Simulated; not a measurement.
**AlAs: density, localisation and related maps**

```
As Al
1.0
     5.62281    0.00000    0.00000
     0.00000    0.00000   -5.62281
     0.00000    5.62281    0.00000
As Al
4 4
Direct
  0.75000 0.75000 0.25000
  0.25000 0.75000 0.75000
  0.25000 0.25000 0.25000
  0.75000 0.25000 0.75000
  0.50000 0.50000 0.00000
  0.00000 0.50000 0.50000
  0.00000 0.00000 0.00000
  0.50000 0.00000 0.50000
```

Space group F-43m; computed pressure about 3 GPa in this cell.

The calculation used Kohn-Sham DFT of a periodic cell, wPBEh, built-in PAW.

The density is the valence pseudo-density of a PAW calculation; it isn't the true density close to the nuclei.

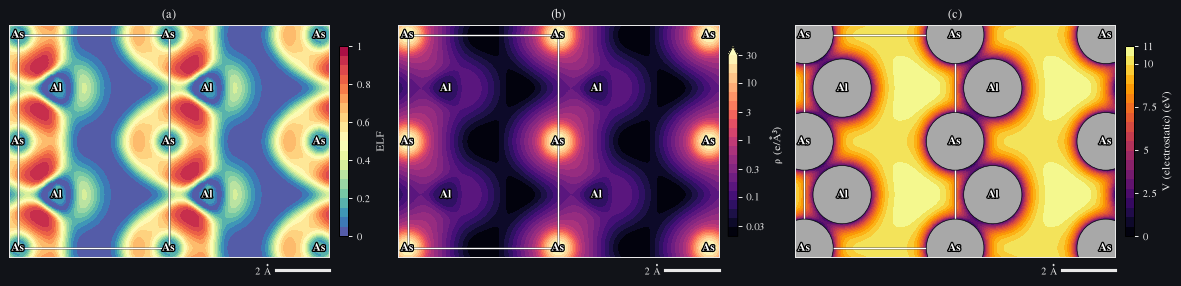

Figure 1. (a) electron localisation function; (b) valence pseudo-density; (c) electrostatic potential energy of an electron on the (011) plane of the conventional cell. Grey discs cover the atomic cores in the potential map.

### Describe what can be read from this map.

- The section cuts through As and Al sites.
- Al–As (2.43 Å): ρ at the midpoint is about 0.51 e/Å³; the ELF peaks at about 0.95 between the atoms, as expected for a shared electron pair.
- Between the atoms the lowest density in this plane is 0.02 e/Å³.
- Outside the cores the potential energy rises away from the atoms and is highest about 2.4 Å from the nearest atoms; its zero is arbitrary.

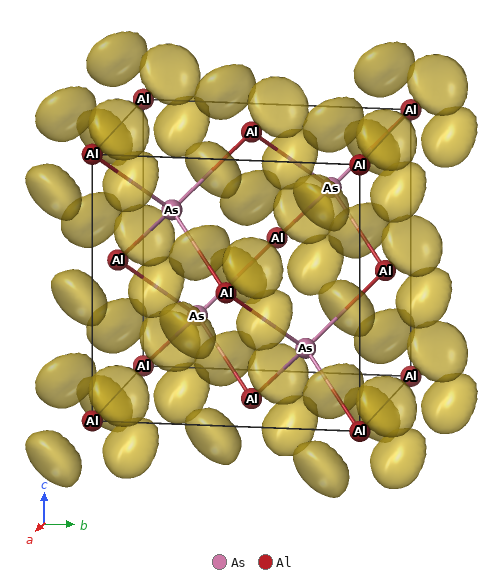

Figure 2. Isosurface of the ELF at 0.8 (yellow), seen slightly off an axis. Core shells and regions of very low density are left out. Sticks mark near contacts.

### What do the ELF domains correspond to?

The surface consists of 16 regions between bonded Al–As atoms (shared pairs), counted in one cell of 8 atoms. Regions shared between cells count once.

### Does the calculation make it a metal, or give it a gap?

It is gapped, with a Kohn–Sham gap of 2.1 eV at the computed k-points (the band edges may lie off the mesh, which would make the gap smaller).

A run of the wPBEh single point behind this (2 atoms in its input) took 5.8 s on 2 threads of Arm Neoverse V2, with a peak memory of 0.61 GiB. Command: `dft run input.yaml --threads 2 --pin off --max-ram 5632MiB --backend cpu --events-out ev --progress --plain --runs-dir out`. The host was shared, so the time is rough. The program was a development build.
